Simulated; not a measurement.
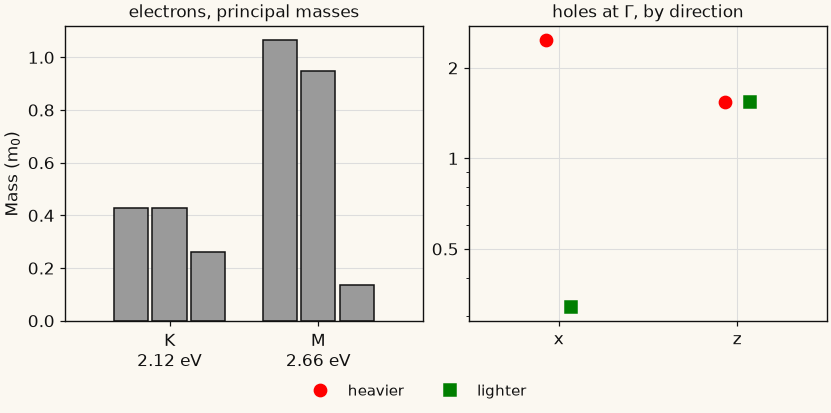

Effective masses at the band extrema of wurtzite SiC, space group P6_3mc (No. 186), 4 atoms in the cell, in a cell relaxed beforehand (a = 3.076 Å, c = 5.048 Å (hexagonal axes)), in units of the free-electron mass, from finite differences of the levels. Left, the three principal masses of each conduction valley, with its energy above the valence top; right, the masses of the bands that meet at the valence top.

Computed with an electronic-structure code: PBEsol, all-electron LAPW, no spin polarisation, no spin-orbit coupling, 8×8×6 k mesh, fixed occupations.

Question: What are the masses of the lowest valley?

Answer: It lies at K, 2.12 eV above the valence top, with one mass of 0.259 and two of 0.428. Its 2 equivalent valleys give a density-of-states mass N^(2/3) (m1 m2 m3)^(1/3) = 0.575.

Question: How do the hole masses depend on direction?

Answer: Along x (in the plane) 2.48 and 0.32; along z (along c) 1.53 and 1.53.

Not shown: a further valence band at Γ, 0.113 eV under the top.

| valley | energy (eV) | valleys | m1 | m2 | m3 |
| --- | --- | --- | --- | --- | --- |
| K | 2.12 | 2 | 0.428 | 0.428 | 0.259 |
| M | 2.66 | 3 | 1.06 | 0.947 | 0.137 |

LDA, GGA and most meta-GGA functionals understate gaps. Without spin-orbit coupling the bands that meet at the top aren't the heavy and light holes of experiment. An understated gap makes light masses too light.

Cost: the run behind this (4 atoms in its input) took 16 s of wall time on 2 threads of Arm Neoverse V1, with a peak memory of 0.31 GiB. The command was `dft run input.yaml --threads 2 --pin off --max-ram 6144MiB --backend cpu --events-out ev --progress --plain --runs-dir out`. The host was shared with other jobs. The program was a development build.
